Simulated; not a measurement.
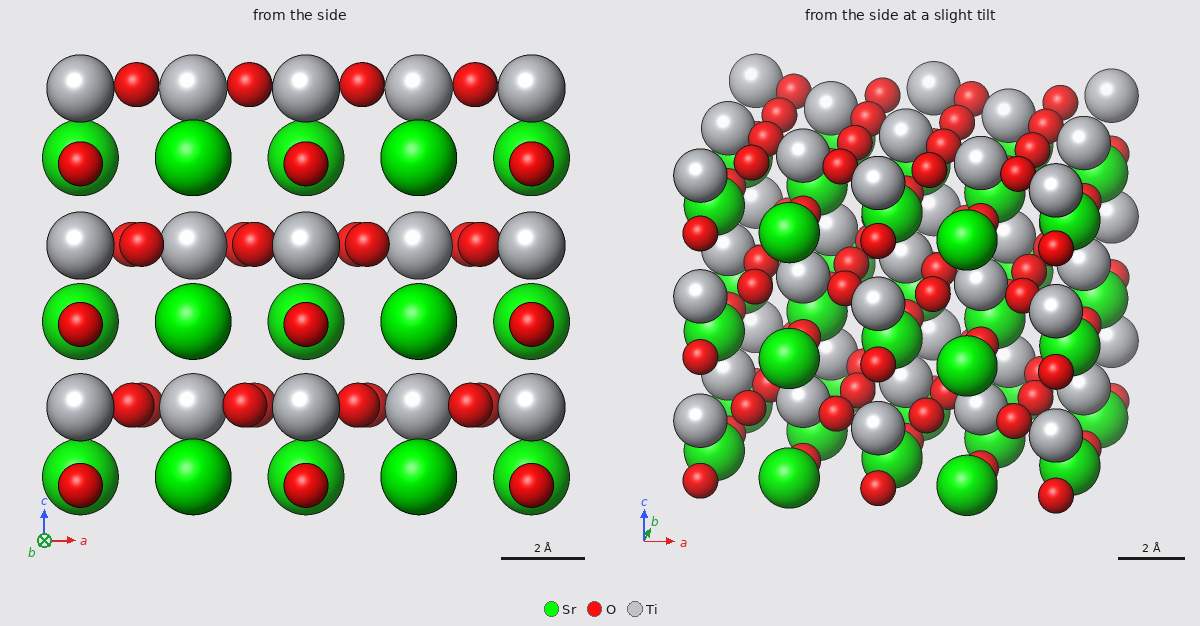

A spheres-only picture of a periodic slab, seen from the side and from the side at a slight tilt. The surface normal points up in side views; the vacuum is left out. 2×2 cells are drawn in the plane, with atoms at the edges repeated.

The cell holds 6 Sr, 6 Ti, 18 O. The slab was cut from bulk SrTiO3 (I4/mcm).

> What do the upper and lower surfaces expose?

The top face ends in O and Ti, the bottom face in O and Sr. The faces differ, so the slab can carry a dipole.

> Estimate the thickness.

About 10 Å from the lowest to the highest atom.

> What is the order of the atomic planes, starting from the top?

Six planes: TiO2 / SrO / TiO2 / SrO / TiO2 / SrO.

> Which lattice plane is parallel to the surface?

(0 0 1).

Theory: DFT PBEsol, scalar-relativistic, plane waves, PAW. Numerical settings: a cutoff energy of 420 eV, k-points on a 5×5×1 grid, Gaussian smearing of 0.05 eV, no spin polarisation.

> Place the band edges on the vacuum scale of the top face.

The valence edge lies 5.33 eV below it (ionisation potential) and the conduction edge 4.60 eV (electron affinity). These are Kohn-Sham band edges, only estimates of the true removal and addition energies, and on cut faces they can belong to dangling-bond states in place of the bulk bands.

Its origin is a structure as deposited in the Crystallography Open Database, from which, or from its relaxed cell, a slab was cut. The atoms were relaxed in a fixed cell with the program, DFT PBEsol, scalar-relativistic, plane waves, PAW.

The PBEsol relaxation behind this (30 atoms in its input) took 5 min (wall time) on 4 threads of Intel Xeon at 2.5 GHz (Skylake/Cascade Lake), with a peak memory of 2.5 GiB. Launch command: `dft run input.yaml --threads 4 --pin off --max-ram 10240MiB --backend cpu --events-out ev --progress --plain --runs-dir out`. The host was shared with other jobs. The program was a development build.
